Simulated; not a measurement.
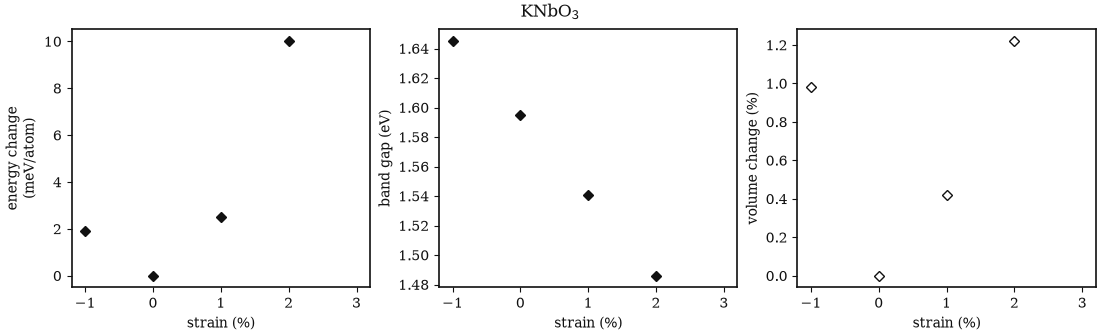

The plot gives the computed energy change, band gap and volume change against strain for KNbO₃, space group P4mm (No. 99).

Starting cell:
```xyz
5
Lattice="3.9931 0.0000 0.0000 0.0000 3.9931 0.0000 0.0000 0.0000 4.2206" Properties=species:S:1:pos:R:3 pbc="T T T"
K     1.9965    1.9965    2.1377
Nb    0.0000    0.0000    0.1025
O     1.9965    0.0000    4.1049
O     0.0000    1.9965    4.1049
O     0.0000    0.0000    1.9364
```

Computed with an electronic-structure code: energy, stress and cell of a relaxed crystal along a series of strains, atoms and what the cell freedom names relaxed within the symmetry; plane waves with PAW datasets, Γ-centred k mesh; energies extrapolated to zero smearing. Level: PBE, no spin polarisation.

wave cutoff 420 eV; k mesh 8×8×6; occupations Gaussian; smearing width 0.02 eV; strain kind biaxial in the ab plane; cell freedom length and tilt of c free.

The point at strain 3 % is left out of the plot. What does the calculation give there?

```
strain (%)  energy change (meV/atom)  band gap (eV)  volume change (%)
         3                     22.53          1.431               2.29
```

Wall time of the runs with 5 atoms in the input: PBE single point, 9.8 s; PBE cell relaxation (4 runs), 1.9 to 2.6 min each. They ran on one thread of Arm Neoverse V2. The times give a sense of scale, and aren't a controlled comparison. The hosts were shared, and the program was a development build.
